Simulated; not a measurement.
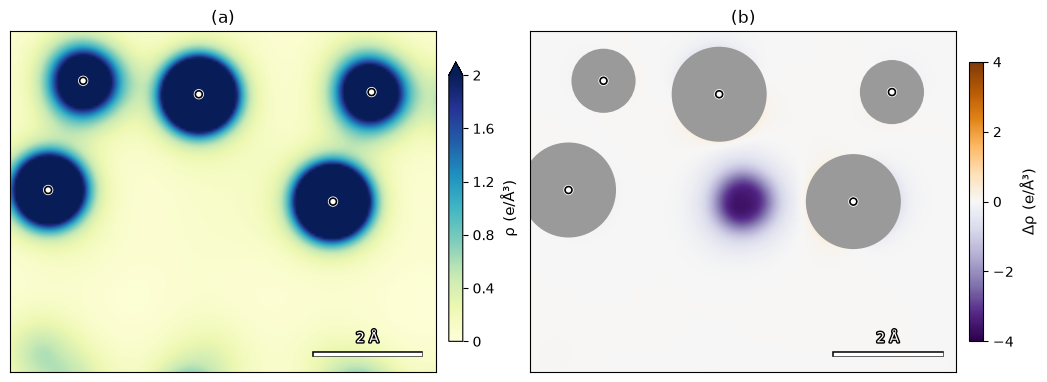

A point defect in AlIn2N3, in a 48-site supercell (relaxed): (a) valence pseudo-density and (b) its difference from the perfect crystal, on a plane through the defect site (centre) and two of its neighbours; periodic copies of the defect may show near the edges. Circles mark nuclei; grey discs cover the cores in (b).

Host space group Cmc2_1; k mesh 2×2×2, Gaussian smearing of 0.05 eV; spin-polarised. The host cell comes from a database of computed structures, not from a measurement. Periodic copies of the defect are only 8.1 Å apart, so its states may overlap. The defect started at one place with small seeded moments; other sites and spin states weren't tried.

Level of theory: DFT PBE, scalar-relativistic, plane waves, PAW.

> Which defect is it: an aluminium vacancy, a nitrogen vacancy or an indium vacancy?

A nitrogen vacancy: the site holds no atom, and the density that its bonds or shells gave is missing. Counted by group (filled d shells left out), the cell holds 5 valence electrons fewer than the perfect one, and no moment. The electron count is odd, yet no moment remains: both spins share partly filled bands (by smearing, or filled at some k-points only), which isn't shown to be the ground state.

Run times: 2.6 min (neutral defect) and 8 s (perfect supercell), on 4 threads of Intel(R) Xeon(R) 6975P-C (Granite Rapids), on a shared host.
